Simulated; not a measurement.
Start from this file.

```cif
data_structure
_symmetry_space_group_name_H-M 'P 4/n m m :1'
_symmetry_Int_Tables_number 129
_cell_length_a 4.7012
_cell_length_b 4.7012
_cell_length_c 28.6027
_cell_angle_alpha 90.000
_cell_angle_beta 90.000
_cell_angle_gamma 90.000
_cell_volume 632.16
loop_
_atom_site_label
_atom_site_type_symbol
_atom_site_symmetry_multiplicity
_atom_site_Wyckoff_symbol
_atom_site_fract_x
_atom_site_fract_y
_atom_site_fract_z
_atom_site_occupancy
Ca1 Ca 2 c 0.00000 0.50000 0.26591 1
Sb1 Sb 2 c 0.50000 0.00000 0.27411 1
Ca2 Ca 4 f 0.00000 0.00000 0.35481 1
O1 O 2 c 0.00000 0.50000 0.35161 1
Sb2 Sb 2 c 0.50000 0.00000 0.43600 1
Ca3 Ca 2 c 0.00000 0.50000 0.45271 1
```

Q: Give a crystallographic description of this input.

A: The formula is Ca4Sb2O. It has 14 atoms to the cell (8 Ca, 4 Sb, 2 O). About every O there are six Ca in a distorted octahedral arrangement at 2.35 to 2.89 Å. Ca takes three kinds of site: two a cell with four Sb and one O in a distorted square pyramidal arrangement (3.33 Å to Sb, 2.45 Å to O); four a cell with four Sb and two O in a distorted octahedral arrangement (3.29 to 3.30 Å to Sb, 2.35 Å to O); two a cell with five Sb and one O in a distorted octahedral arrangement (3.18 to 3.36 Å to Sb, 2.89 Å to O). Sb takes two kinds of site: two a cell with eight Ca at 3.29 to 3.33 Å; two a cell with nine Ca at 3.18 to 3.36 Å. The bonds build Ca4Sb2O layers parallel to (001).

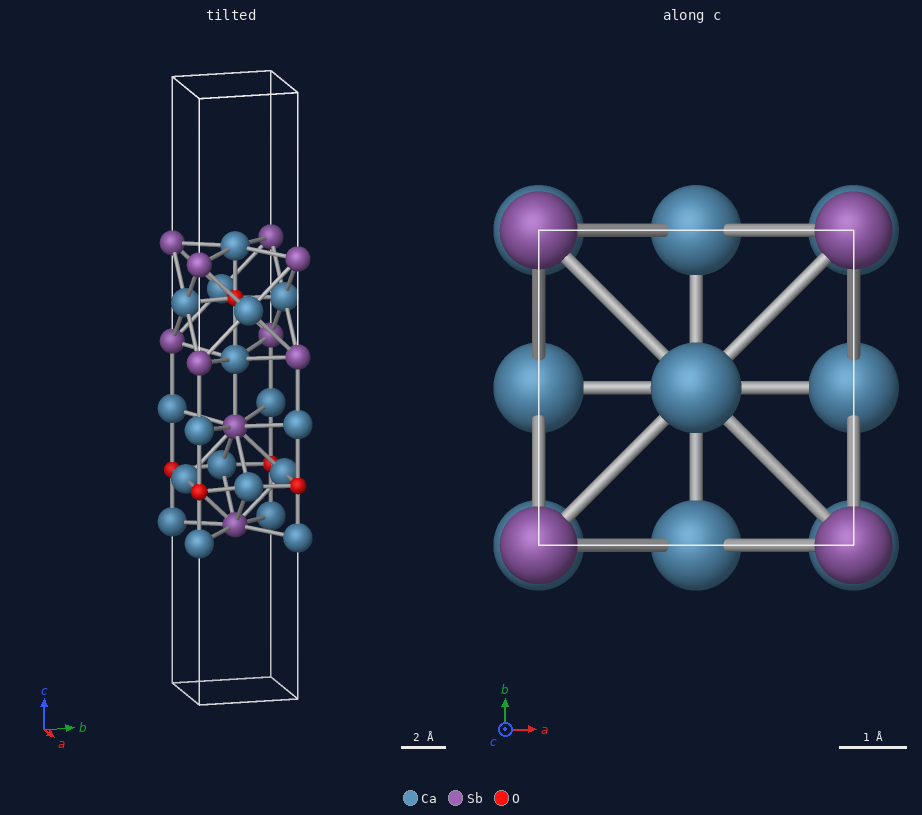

Ball-and-stick model, viewed slightly off an axis and along the c axis. The edges of the simulation cell are marked. Colours: calcium blue, antimony purple, oxygen red.

Provenance: a structure as deposited in the Crystallography Open Database, from which, or from its relaxed cell, a slab was cut. The atoms were relaxed in a fixed cell with DFT PBE, scalar-relativistic, plane waves, PAW.

The PBE relaxation behind this (14 atoms in its input) took 7.7 min (wall time) on one thread (processor not recorded). The program was a development build.
